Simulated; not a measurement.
# ZnGa2S4: one candidate structure

Aim: relax ZnGa2S4 from this start, structure listed in a database for this formula (I-42m, No. 121), and see where it ends.

Method: DFT PBE, scalar-relativistic, plane waves, PAW.

### 1 The structure to begin with

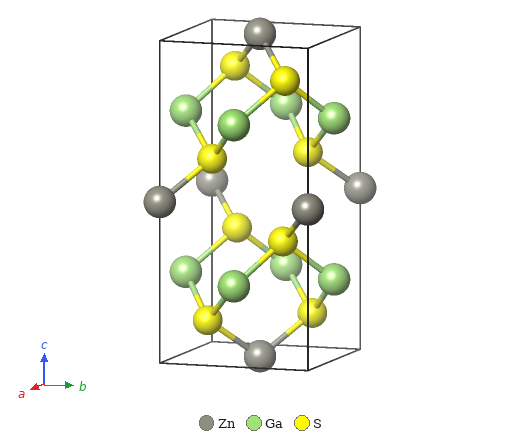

The starting structure, seen slightly off an axis (zinc grey, gallium green, sulfur yellow). Atoms on the faces are drawn again on the opposite ones. The cell drawn here is the conventional one.

As a file:

```cif
data_structure
_symmetry_space_group_name_H-M 'P 1'
_symmetry_Int_Tables_number 1
_cell_length_a 6.5191
_cell_length_b 6.5191
_cell_length_c 6.5191
_cell_angle_alpha 133.042
_cell_angle_beta 133.042
_cell_angle_gamma 68.589
_cell_volume 145.33
loop_
_atom_site_label
_atom_site_type_symbol
_atom_site_fract_x
_atom_site_fract_y
_atom_site_fract_z
_atom_site_occupancy
Zn1 Zn 0.50000 0.50000 0.00000 1
Ga1 Ga 0.75000 0.25000 0.50000 1
Ga2 Ga 0.25000 0.75000 0.50000 1
S1 S 0.11631 0.11631 0.47802 1
S2 S 0.36171 0.88369 0.00000 1
S3 S 0.63829 0.63829 0.52198 1
S4 S 0.88369 0.36171 0.00000 1
```

### 2 Quick check of gap, pressure and forces

Contents of input.yaml:

```yaml
crystal:
  lattice:
    - [-2.5973209657, 2.5973209657, 5.3857841633]
    - [2.5973209657, -2.5973209657, 5.3857841633]
    - [2.5973209657, 2.5973209657, -5.3857841633]
  atoms:
    - { symbol: Zn, position: [0.5, 0.5, 0.0] }
    - { symbol: Ga, position: [0.75, 0.25, 0.5] }
    - { symbol: Ga, position: [0.25, 0.75, 0.5] }
    - { symbol: S, position: [0.1163111, 0.1163111, 0.47802199] }
    - { symbol: S, position: [0.36171088, 0.8836889, 0.0] }
    - { symbol: S, position: [0.63828912, 0.63828912, 0.52197801] }
    - { symbol: S, position: [0.8836889, 0.36171088, 0.0] }
basis:
  ecutwfc: 420
kpoints:
  mp_grid: { grid: [6, 6, 6] }
hamiltonian:
  xc: pbe
scf:
  occupations: { method: gaussian, width: 0.1 }
  lower_state_search: "off"
output:
  forces: true
  stress: true
  eigenvalues: true
```

Run with:

```sh
> dft run input.yaml --threads 1 --pin off --max-ram 2560MiB --backend cpu --events-out ev --progress --plain --runs-dir out
```

The program printed:

```text
Warning: RAYON_NUM_THREADS=1 ignored (pool sized by the plan → 1); use --threads N
Engine: dft, x86_64-unknown-linux-gnu
Pseudopotentials: kind: paw
Pseudopotential: Zn, paw, valence charge 12, recommended cutoff 420 eV (normal), Zn.paw
Pseudopotential: Ga, paw, valence charge 13, recommended cutoff 420 eV (normal), Ga.paw
Pseudopotential: S, paw, valence charge 6, recommended cutoff 420 eV (normal), S.paw
Functional definition: PBE
  parameter kappa = 0.804
  parameter beta = 0.06672455060314922
  exchange = pbe_x(kappa = kappa, mu = beta*pi^2/3)
  correlation = pbe_c(beta = beta)
Crystal: 7 atoms, lattice volume = 145.332 Å³
Basis set: ecut = 420 eV, 2841 PW (Γ), exchange–correlation on 90×90×90 points (8 copies of the dense FFT grid, shifted against one another)
Bands: 38, of which v1, the nominal top of the filled ones, is band 31 counted from 1 (30 counted from 0)
Symmetry: 8 space group operations
Space group: I-42m (ITA 121), of the structure as read, at distance tolerance 5.3e-5 Å
k-points: 30 of 216 (time reversal used)
Non-local potential: Zn, projectors of the file, l = 0: 2, l = 1: 2, l = 2: 3, l = 3: 1
Non-local potential: Ga, projectors of the file, l = 0: 2, l = 1: 2, l = 2: 3, l = 3: 1
Non-local potential: S, projectors of the file, l = 0: 2, l = 1: 2, l = 2: 2
PAW form: soft (Blöchl's): semilocal exchange-correlation on the pseudo side does not see the compensation charge
PAW one-centre angular grid: Zn, 590 points (default); XC on 64 Gauss nodes
PAW one-centre angular grid: Ga, 590 points (default); XC on 64 Gauss nodes
PAW one-centre angular grid: S, 110 points (default); XC on 64 Gauss nodes
Initial density: superposition of atomic densities (neutral atoms: chi_scale 0, normalization atom), corrected by the library's trained network
Initial wavefunctions: pseudopotential atomic-orbital guess
Functional: x = pbe(κ = 0.804, μ = 0.2195149727645171), c = pbe(β = 0.06672455060314922)
SCF iter   1: F=—  HF=-14498.399596 eV  |F-HF|=—  |Δ(HF+E_count)|=         —  Δρ=6.78e-4  dr2=4.33e-4  ethr=1.77e-3  ⟨swp⟩=6.6  Hψ=4683  notcnv=0
preconditioner: auto → Resta (q_TF=auto, 2.367 Å⁻¹)  ε∞=4.5  [insulator: Δε(μ)=2.000 eV  Ē_g=12.967 eV  σ=0.100 eV  W_gap=1.00  n_scr=32 (ndim 8)  ℏωp=24.3 eV  f_vac=0.013  D(μ)=0.00/eV (n_scr^D=0)  ε∞_Penn≈4.5]
SCF iter   2: F=—  HF=-14498.400423 eV  |F-HF|=—  |Δ(HF+E_count)|=   8.28e-4  Δρ=4.14e-4  dr2=1.68e-4  ethr=6.99e-7  ⟨swp⟩=2.6  Hψ=2491  notcnv=0
SCF iter   3: F=—  HF=-14498.400642 eV  |F-HF|=—  |Δ(HF+E_count)|=   2.19e-4  Δρ=1.81e-4  dr2=3.42e-5  ethr=2.72e-7  ⟨swp⟩=2.0  Hψ=1603  notcnv=0
automatic band count: iteration 3 solves 37 bands in place of 38: the levels show a gap, and the empty bands left out lie too high to hold charge; the band table lists the bands solved (type scf.n_extra_bands for more)
SCF iter   4: F=—  HF=-14498.400692 eV  |F-HF|=—  |Δ(HF+E_count)|=   4.98e-5  Δρ=6.15e-5  dr2=6.44e-6  ethr=5.52e-8  ⟨swp⟩=2.0  Hψ=1722  notcnv=0
SCF iter   5: F=—  HF=-14498.400694 eV  |F-HF|=—  |Δ(HF+E_count)|=   1.57e-6  Δρ=2.59e-5  dr2=1.20e-6  ethr=1.04e-8  ⟨swp⟩=2.0  Hψ=1594  notcnv=0
SCF iter   6: F=—  HF=-14498.400696 eV  |F-HF|=—  |Δ(HF+E_count)|=   2.45e-6  Δρ=1.32e-5  dr2=2.20e-7  ethr=1.94e-9  ⟨swp⟩=2.0  Hψ=2024  notcnv=0
SCF iter   7: F=-14498.400696 eV  HF=-14498.400696 eV  |F-HF|=4.42e-8  |Δ(HF+E_count)|=   1.10e-7  Δρ=4.01e-6  dr2=2.91e-8  ethr=1.61e-10  ⟨swp⟩=5.9  Hψ=4565  notcnv=0
SCF 1 converged in 7 iterations: F = -14498.400696 eV  dr2 = 2.91e-8
SCF converged after 7 iterations
Free energy (F): -14498.400696 eV
Harris-Foulkes:  -14498.400696 eV  (|F-HF|=4.42e-8)
Internal energy: -14498.400696 eV  (E = F + TS)
E sigma→0 (E₀):  -14498.400696 eV
Fermi energy:    6.546684 eV
--- Per-component energies (eV) ---
  E_band       = -165.324043
  E_kinetic    = 790.125068
  E_local      = -7028.242326  (includes V_loc(G=0)·N_el)
  E_nonlocal   = 1582.203082
  E_hartree    = 3127.566834
  E_xc         = -662.820470
  E_vxc        = -516.578904  (∫ρ·V_xc dr)
  E_paw        = -8212.111673  (= ΣΔE_a)
  E_vpaw       = -1247.966371  (= ΣTr[D̂ρ^β])
  E_aug_tail   = -0.000610  (compensation charges beyond the density's cutoff)
  E_ewald      = -4095.120603
  E_smearing   = -0.000000  (= −TS)
  E_closure    = -0.000000  (closes the sum)
  Σ components = -14498.400696   (vs F -14498.400696, Δ=0.00e0)
--- Forces (eV/Å), atoms counted from 1 ---
  atom   1  Zn     0.00000000     0.00000000     0.00000000
  atom   2  Ga    -0.00000000    -0.00000000     0.00000000
  atom   3  Ga    -0.00000000     0.00000000     0.00000000
  atom   4  S     -0.09511171    -0.09511171     0.15949839
  atom   5  S      0.09511171    -0.09511171    -0.15949839
  atom   6  S      0.09511171     0.09511171     0.15949839
  atom   7  S     -0.09511171     0.09511171    -0.15949839
  max |Σ_I F_I| component: 2.78e-17 eV/Å
--- Stress (GPa, compression-positive) ---
        2.390910       0.000000      -0.000000
        0.000000       2.390910      -0.000000
        0.000000       0.000000       2.637194
  P = ⅓ Tr σ = 2.4730 GPa (24.730 kbar)
--- Band table (eV; the first three rows and the last of 30) ---
  k-point 0: bands = ["-8.9796", "-8.9675", "-8.9675", "-8.7730", "-8.7730", "-8.7154", "-8.7035", "-8.6944", "-8.6816", "-8.6486", "-7.9814", "-6.0170", "-5.8733", "-5.8733", "-1.0191", "-0.5844", "-0.5104", "-0.5053", "-0.4163", "-0.4163", "0.0304", "1.7832", "2.6118", "2.6118", "2.6166", "2.9745", "3.2309", "3.2309", "5.3156", "5.5427", "5.5427", "7.5472", "8.5664", "9.7535", "10.2804", "10.8119", "10.8119"]
  k-point 1: bands = ["-8.9750", "-8.9737", "-8.9465", "-8.8203", "-8.7720", "-8.7211", "-8.7109", "-8.6879", "-8.6845", "-8.6536", "-7.7518", "-6.1149", "-5.9948", "-5.9546", "-0.8813", "-0.6087", "-0.4939", "-0.4870", "-0.4141", "-0.3691", "0.0972", "1.7517", "1.7904", "2.2576", "3.1146", "3.2366", "3.4446", "3.8357", "4.5391", "4.9565", "5.5164", "8.2693", "9.4436", "9.9013", "10.3618", "10.7764", "11.1348"]
  k-point 2: bands = ["-8.9879", "-8.9768", "-8.9030", "-8.8723", "-8.7702", "-8.7559", "-8.7015", "-8.6897", "-8.6748", "-8.6633", "-7.2007", "-6.5174", "-6.1263", "-6.0300", "-0.9164", "-0.7747", "-0.5161", "-0.4552", "-0.3691", "-0.3549", "0.1237", "0.8900", "1.9225", "2.8541", "2.8901", "3.6404", "3.9262", "3.9421", "4.5771", "4.6325", "5.4073", "8.8657", "8.8774", "9.9364", "11.0402", "11.2120", "11.5370"]
  k-point 29: bands = ["-9.0032", "-8.9636", "-8.9636", "-8.7735", "-8.7735", "-8.7129", "-8.7034", "-8.6950", "-8.6835", "-8.6486", "-7.5698", "-6.6558", "-5.8961", "-5.8961", "-1.3961", "-0.8097", "-0.4767", "-0.4767", "-0.3687", "-0.1778", "1.2103", "1.9955", "2.2266", "3.1084", "3.1084", "3.4758", "3.5797", "3.5797", "3.9996", "4.8656", "4.8656", "8.3493", "8.7286", "8.7286", "9.0035", "9.0524", "9.7346"]
```

It took 8.9 s on 1 thread of Intel Xeon Platinum 8488C (Sapphire Rapids), shared host; peak memory 0.51 GiB.

From the probe: pressure 2.5 GPa, largest force 0.21 eV/Å, gap on this mesh 2.00 eV. By this gap the next run takes a mesh of 8×8×8 and a smearing of 0.02 eV.

(Part 1 of 2 ends here.)
